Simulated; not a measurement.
## Band-structure calculation of BiTe

The run: band-structure calculation of BiTe (Fm-3m, 2 atoms in the cell). Method and program: DFT PBEsol, scalar-relativistic, plane waves, PAW, no spin polarisation.

The structure derives from an entry of the Crystallography Open Database. Figures and captions count atoms from 1; the log counts them from 0 in places.

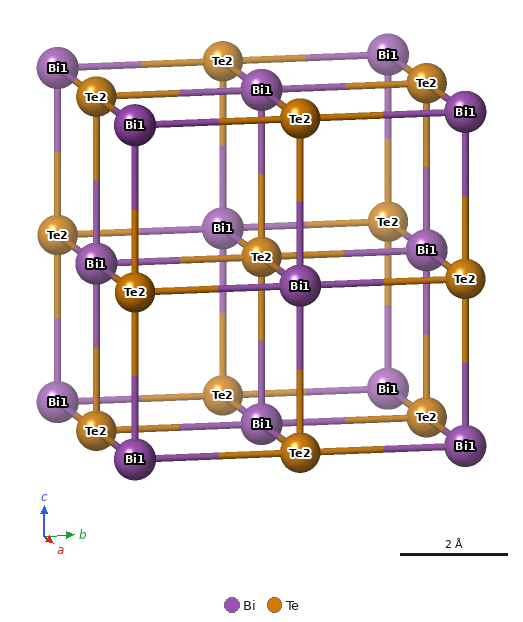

Figure 1. The structure as given in the input (ball-and-stick view of the cell 4 times as large as that of the calculation, set on its symmetry axes, seen slightly off an axis; atoms are numbered from 1 in the order of the input). Near neighbours in the crystal (not all of them lie inside the picture): Bi has 6 Te at 3.20 Å; Te has 6 Bi at 3.20 Å.

### The input
```yaml
crystal:
  lattice:
    - [0.0, 3.1971538283, 3.1971538283]
    - [3.1971538283, 0.0, 3.1971538283]
    - [3.1971538283, 3.1971538283, 0.0]
  atoms:
    - { symbol: Bi, position: [0.0, 0.0, 0.0] }
    - { symbol: Te, position: [0.5, 0.5, 0.5] }
basis:
  ecutwfc: 420
kpoints:
  mp_grid: { grid: [12, 12, 12] }
  band_path:
    path:
      - [[0.0, 0.0, 0.0], [0.5, 0.0, 0.5], [0.625, 0.25, 0.625]]
      - [[0.375, 0.375, 0.75], [0.0, 0.0, 0.0], [0.5, 0.5, 0.5], [0.5, 0.25, 0.75], [0.5, 0.0, 0.5]]
    npoints: 14
hamiltonian:
  xc: pbesol
scf:
  occupations: { method: gaussian, width: 0.1 }
  n_extra_bands: 6
output:
  forces: true
  stress: true
  eigenvalues: true
  populations: true
  dos: { projected: true, de: 0.02, nscf_kmesh: { grid: [18, 18, 18] } }
  bader: true
  write_density: true
  write_potential: true
  elf: true
  volumetric_format: npy
```

Launched with:
```bash
dft run input.yaml --threads 1 --pin off --max-ram 2560MiB --backend cpu --events-out ev --progress --plain --runs-dir out
```

### Output
```
scf.n_extra_bands = 6 over 16 filled bands (N_el = 31.0): the run solves 22 bands
Engine: dft, x86_64-unknown-linux-gnu
Pseudopotentials: kind: paw
Pseudopotential: Bi, paw, valence charge 15, recommended cutoff 420 eV (normal), Bi.paw
Pseudopotential: Te, paw, valence charge 16, recommended cutoff 420 eV (normal), Te.paw
Functional definition: PBEsol
  exchange = pbesol_x
  correlation = pbesol_c
Crystal: 2 atoms, lattice volume = 65.361 Å³
Basis set: ecut = 420 eV, 1243 PW (Γ), exchange–correlation on 64×64×64 points (8 copies of the dense FFT grid, shifted against one another)
Bands: 22, of which v1, the nominal top of the filled ones, is band 16 counted from 1 (15 counted from 0)
Symmetry: 48 space group operations
Space group: Fm-3m (ITA 225), of the structure as read, at distance tolerance 4.0e-5 Å
k-points: 72 of 1728
Non-local potential: Bi, projectors of the file, l = 0: 2, l = 1: 2, l = 2: 2, l = 3: 2
Non-local potential: Te, projectors of the file, l = 0: 2, l = 1: 2, l = 2: 2, l = 3: 2
PAW form: soft (Blöchl's): semilocal exchange-correlation on the pseudo side does not see the compensation charge
PAW frozen core: Bi, regenerated for the run's functional, and the local potential with it (the file was generated under x = pbe(κ = 0.804, μ = 0.2195149727645171), c = pbe(β = 0.06672455060314922))
PAW frozen core: Te, regenerated for the run's functional, and the local potential with it (the file was generated under x = pbe(κ = 0.804, μ = 0.2195149727645171), c = pbe(β = 0.06672455060314922))
PAW one-centre angular grid: Bi, 590 points (default); XC on 64 Gauss nodes
PAW one-centre angular grid: Te, 590 points (default); XC on 64 Gauss nodes
Initial density: superposition of atomic densities (neutral atoms: chi_scale 0, normalization atom), corrected by the library's trained network
Initial wavefunctions: pseudopotential atomic-orbital guess
Functional: x = pbesol(κ = 0.804, μ = 0.12345679012345678), c = pbesol(β = 0.046)
SCF iter   1: F=—  HF=-19143.679802 eV  |F-HF|=—  |Δ(HF+E_count)|=         —  Δρ=2.05e-3  dr2=4.58e-3  ethr=1.77e-3  ⟨swp⟩=7.4  Hψ=8476  notcnv=0  defer=2
preconditioner: auto → Kerker (q_TF=auto, 2.409 Å⁻¹)  [metal: Δε(μ)=0.048 eV  Ē_g=11.060 eV  σ=0.100 eV  W_gap=0.26  n_scr=14 (ndim 8)  ℏωp=15.2 eV  f_vac=0.009  D(μ)=1.11/eV (n_scr^D=8)]
SCF iter   2: F=—  HF=-19143.676985 eV  |F-HF|=—  |Δ(HF+E_count)|=   2.82e-3  Δρ=1.28e-3  dr2=1.42e-3  ethr=1.48e-5  ⟨swp⟩=2.0  Hψ=2670  notcnv=0  defer=3
SCF iter   3: F=—  HF=-19143.676729 eV  |F-HF|=—  |Δ(HF+E_count)|=   2.56e-4  Δρ=3.83e-4  dr2=9.51e-5  ethr=4.58e-6  ⟨swp⟩=2.0  Hψ=2226  notcnv=0  defer=3
SCF iter   4: F=—  HF=-19143.676703 eV  |F-HF|=—  |Δ(HF+E_count)|=   2.63e-5  Δρ=1.74e-4  dr2=2.14e-5  ethr=3.07e-7  ⟨swp⟩=2.0  Hψ=2124  notcnv=0  defer=3
SCF iter   5: F=—  HF=-19143.676704 eV  |F-HF|=—  |Δ(HF+E_count)|=   1.86e-6  Δρ=3.79e-5  dr2=1.12e-6  ethr=6.90e-8  ⟨swp⟩=2.0  Hψ=2578  notcnv=0  defer=3
SCF iter   6: F=—  HF=-19143.676705 eV  |F-HF|=—  |Δ(HF+E_count)|=   2.42e-7  Δρ=1.63e-5  dr2=1.91e-7  ethr=3.63e-9  ⟨swp⟩=2.0  Hψ=2579  notcnv=0  defer=3
SCF iter   7: F=-19143.676705 eV  HF=-19143.676705 eV  |F-HF|=2.14e-8  |Δ(HF+E_count)|=   2.51e-9  Δρ=6.21e-6  dr2=3.94e-8  ethr=3.23e-10  ⟨swp⟩=13.7  Hψ=12794  notcnv=0
SCF 1 converged in 7 iterations: F = -19143.676705 eV  dr2 = 3.94e-8
  greatest PAW one-centre occupation: 0.998 electrons in one spin orbital (limit 2), on the Te atom at site 1 (counted from 0), in its partial waves of l = 2
NSCF: frozen V_eff on 86 k-points
NSCF: frozen V_eff on 195 k-points
SCF converged after 7 iterations
Free energy (F): -19143.676705 eV
Harris-Foulkes:  -19143.676705 eV  (|F-HF|=2.14e-8)
Internal energy: -19143.670980 eV  (E = F + TS)
E sigma→0 (E₀):  -19143.673842 eV
Entropy (-TS):   -0.005725 eV (-2.862 meV/atom)
Fermi energy:    10.188226 eV
--- Per-component energies (eV) ---
  E_band       = -352.583202
  E_kinetic    = 483.220100
  E_local      = -2709.095260  (includes V_loc(G=0)·N_el)
  E_nonlocal   = 254.329246
  E_hartree    = 1267.339740
  E_xc         = -274.034148
  E_vxc        = -248.746777  (∫ρ·V_xc dr)
  E_paw        = -15093.798497  (= ΣΔE_a)
  E_vpaw       = -666.979734  (= ΣTr[D̂ρ^β])
  E_aug_tail   = -0.000637  (compensation charges beyond the density's cutoff)
  E_ewald      = -3072.096090
  E_core_change = 0.464567  (= ΣΔE_core)
  E_smearing   = -0.005725  (= −TS)
  E_closure    = 0.000000  (closes the sum)
  Σ components = -19143.676705   (vs F -19143.676705, Δ=0.00e0)
--- Forces (eV/Å), atoms counted from 1 ---
  atom   1  Bi    -0.00000000     0.00000000    -0.00000000
  atom   2  Te     0.00000000     0.00000000     0.00000000
  max |Σ_I F_I| component: 2.91e-29 eV/Å
--- Stress (GPa, compression-positive) ---
       -0.000790      -0.000000       0.000000
        0.000000      -0.000790       0.000000
       -0.000000       0.000000      -0.000790
  P = ⅓ Tr σ = -0.0008 GPa (-0.008 kbar)
--- Band table (eV; the first three rows and the last of 72) ---
  k-point 0: bands = ["-27.0657", "-27.0657", "-27.0631", "-27.0631", "-27.0631", "-12.8812", "-12.8812", "-12.8741", "-12.8741", "-12.8741", "-3.5769", "2.2004", "7.5778", "7.5778", "7.5778", "12.4305", "12.4305", "12.4305", "14.8093", "14.8093", "14.8093", "16.3775"]
  k-point 1: bands = ["-27.0657", "-27.0657", "-27.0630", "-27.0630", "-27.0630", "-12.8816", "-12.8816", "-12.8740", "-12.8737", "-12.8737", "-3.5118", "2.0240", "7.5980", "7.5980", "7.6547", "12.0998", "12.1603", "12.1603", "14.6807", "14.9401", "14.9401", "16.8305"]
  k-point 2: bands = ["-27.0657", "-27.0657", "-27.0630", "-27.0629", "-27.0629", "-12.8826", "-12.8826", "-12.8736", "-12.8724", "-12.8724", "-3.3177", "1.5488", "7.6620", "7.6620", "7.8408", "11.4063", "11.5466", "11.5466", "14.6389", "15.3180", "15.3180", "17.8864"]
  k-point 71: bands = ["-27.0659", "-27.0653", "-27.0627", "-27.0627", "-27.0620", "-12.8938", "-12.8817", "-12.8703", "-12.8703", "-12.8618", "-1.1400", "-0.7404", "5.0111", "5.0111", "8.6126", "9.9375", "14.2415", "14.2415", "15.3701", "15.3701", "19.9906", "20.2089"]
--- Löwdin populations: 2 sites ---
  site symbol       q [e]
     0     Bi     14.9062
     1     Te     16.0205
  spilling = 0.002367 (of n_electrons = 31.000000)
--- Bader charges: 2 sites ---
  site symbol  charge [e]  shift [e]
     0     Bi      0.3937     0.0000
     1     Te     -0.3937     0.0000
  estimated error of the sums over rays = 4.4e-4 e
```

### File bader_charges.tsv
```
# site	symbol	x_ang	y_ang	z_ang	partial_charge_e	electrons	volume_ang3	relative_density_drop	shared_charge_e	partial_wave_shift_e
# quadrature_error_electrons = 4.4e-4
0	Bi	0.0000	0.0000	0.0000	0.39365	82.60635	30.50	-	0.39365	0.00000
1	Te	3.1972	3.1972	3.1972	-0.39365	52.39365	34.86	-	-0.39365	0.00000
```

### File populations.tsv
```
# site	symbol	l	j	q
# orbitals = lowdin
# n_electrons = 31.000000
# spilling = 0.002367
0	Bi	0_6S	-	1.952701
0	Bi	1_6P	-	2.954933
0	Bi	2_5D	-	9.998528
1	Te	0_5S	-	1.894246
1	Te	1_5P	-	4.127268
1	Te	2_4D	-	9.998939
```

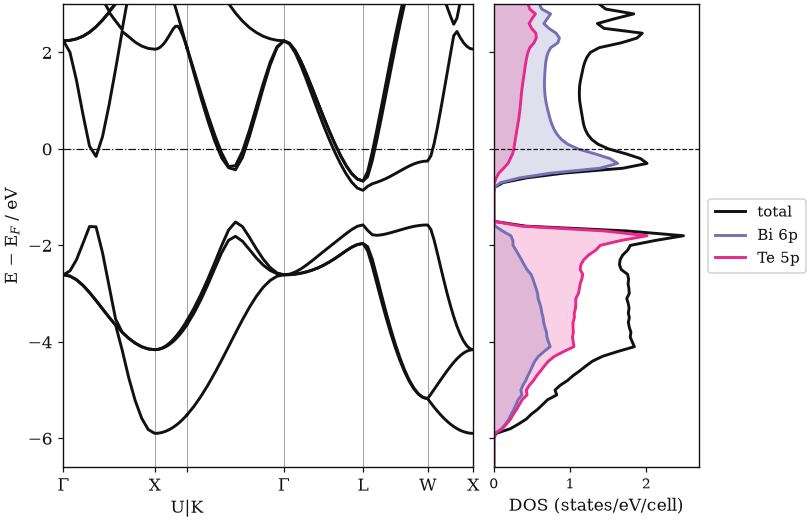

Figure 2. Band structure along Γ–X–U|K–Γ–L–W–X and density of states (projected on Löwdin-orthogonalised atomic shells), with energies from the Fermi level. Bands cross the Fermi level: a metal at this level of theory.

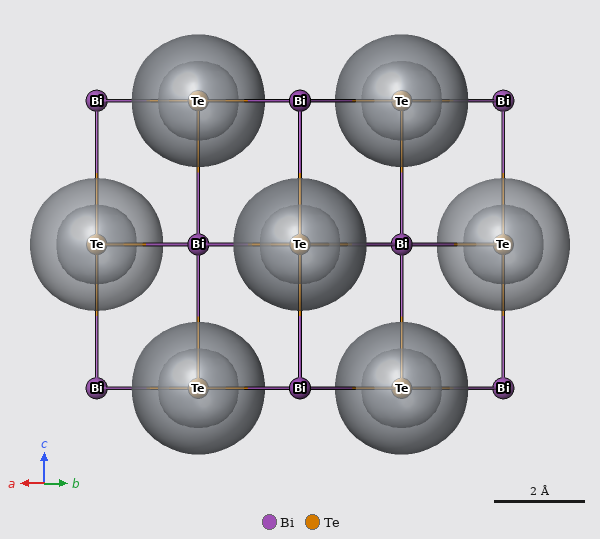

Figure 3. Isosurface of the ELF at 0.5 (grey), seen along [110]. Only the valence region is drawn (cores and ρ < 0.01 e/Å³ removed). Sticks mark near contacts. The outline is the cell set on symmetry axes. Values along some short contacts: Bi–Te (3.20 Å): the ELF peaks at about 0.60 in the valence shell of Te, 1.2 Å from its nucleus, and drops to about 0.35 between the two atoms. The plotted fields are those of the smooth pseudo-waves, so they aren't physical inside the PAW spheres.

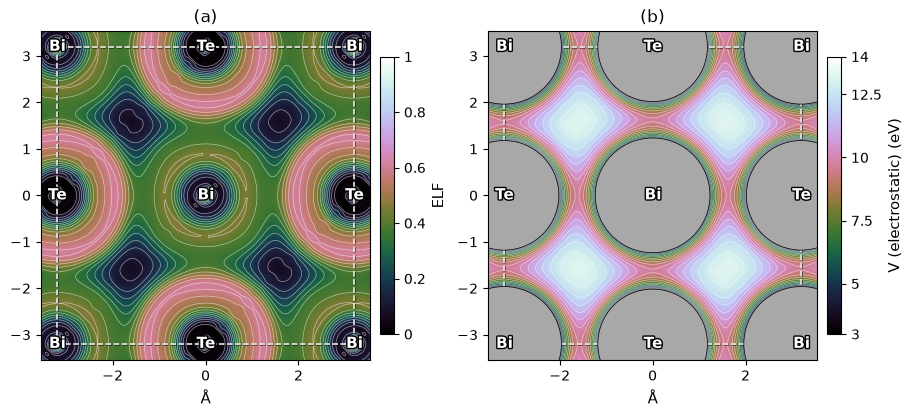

Figure 4. (a) electron localisation function; (b) electrostatic potential (local pseudopotential plus Hartree) felt by an electron on the (001) plane of the conventional cell. Grey discs, where drawn, cover atomic cores. The section cuts through Bi and Te sites. Bi–Te (3.20 Å): the ELF peaks at about 0.60 in the valence shell of Te, 1.2 Å from its nucleus, and drops to about 0.35 between the two atoms. The strong features right at Bi lie inside the PAW spheres (semicore, d or f shells) and say nothing about bonding. Outside the cores the potential energy rises away from the atoms and is highest about 2.2 Å from the nearest atoms; outside the discs it spans about 9 eV, and its zero is arbitrary.

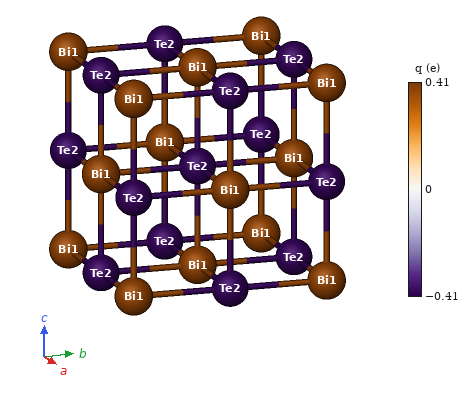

Figure 5. Bader charges, as the colour of each atom (ball-and-stick view of the cell 4 times as large as that of the calculation, set on its symmetry axes, seen slightly off an axis; atoms are numbered from 1 in the order of the input). By element: Bi +0.39 and Te −0.39 e.

### Summary

```tsv
quantity	value
outcome	converged
space group (tolerance 0.01 Å)	Fm-3m (225)
electrons treated	31
free energy	−19143.6767 eV
Fermi energy	10.188 eV
gap on the k-point mesh	none (metallic)
pressure	0.00 GPa
largest force (length of the vector)	under 0.001 eV/Å
hardware	1 thread of Intel Xeon (Granite Rapids), 192 GiB of memory available, shared host
wall time	15 s
peak memory	0.49 GiB
```

### Remarks

Spin–orbit coupling is left out, which matters for Bi.
